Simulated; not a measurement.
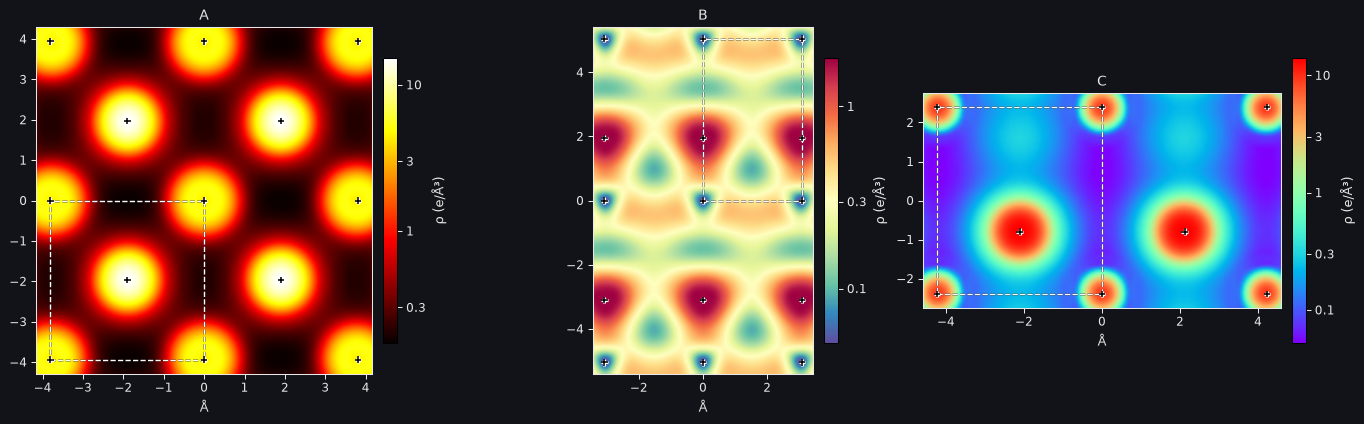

The valence pseudo-density of 3 systems, each on a plane through atoms (crosses mark nuclei in the plane).

Theory: DFT, PBEsol, PAW with the program's default frozen-core files, scalar-relativistic.

System 1: SiC, the (100) plane of the conventional cell. Space group P6₃mc; not relaxed (largest force 0.7 eV/Å).

```cif
data_structure
_symmetry_space_group_name_H-M 'P 1'
_symmetry_Int_Tables_number 1
_cell_length_a 3.0760
_cell_length_b 3.0760
_cell_length_c 5.0480
_cell_angle_alpha 90.000
_cell_angle_beta 90.000
_cell_angle_gamma 120.000
_cell_volume 41.36
loop_
_atom_site_label
_atom_site_type_symbol
_atom_site_fract_x
_atom_site_fract_y
_atom_site_fract_z
_atom_site_occupancy
Si1 Si 0.33333 0.66667 0.00000 1
Si2 Si 0.66667 0.33333 0.50000 1
C1 C 0.33333 0.66667 0.38500 1
C2 C 0.66667 0.33333 0.88500 1
```

System 2: LiPd, the (110) plane of the conventional cell. Space group P-6m2; changed on purpose from its base cell (zz strain of +2 %, PAW files); computed pressure about −3 GPa in this cell; computed without spin polarisation.

```
Li Pd
1.0
     2.76700    0.00000    0.00000
    -1.38350    2.39629    0.00000
     0.00000    0.00000    4.23198
Li Pd
1 1
Direct
  0.66667 0.33333 0.00000
  0.00000 0.00000 0.50000
```

System 3: NbRh, the (11̄0) plane of the conventional cell. Space group P4/mmm; changed on purpose from its base cell (equal xx and yy strain of -2 %, PAW files); computed pressure about 10 GPa in this cell; computed without spin polarisation.

```
CELL_PARAMETERS angstrom
2.78516 0.00000 0.00000
0.00000 2.78516 0.00000
0.00000 0.00000 3.80900
ATOMIC_POSITIONS crystal
Nb 0.00000 0.00000 0.00000
Rh 0.50000 0.50000 0.50000
```

Match each panel to its system.

Panel A is system 3, NbRh: the plane holds Nb and Rh. Nb–Rh (2.74 Å): ρ is about 0.35 e/Å³ halfway. Panel B is system 1, SiC: the plane holds Si and C. Si–C (1.94 Å): ρ at the midpoint is about 0.8 e/Å³. Panel C is system 2, LiPd: the plane holds Li and Pd. Li–Pd (2.65 Å): the density is about 0.22 e/Å³ at the midpoint.

Cost: 3 timed runs behind this (inputs of 2 to 4 atoms) needed 3.3 to 35 s of wall time each, on one thread of Intel Xeon 6975P-C (Granite Rapids). Launch command of the longest: `dft run input.yaml --threads 1 --pin off --max-ram 6144MiB --backend cpu --events-out ev --progress --plain --runs-dir out`. The hosts were shared with other jobs. The program was a development build.
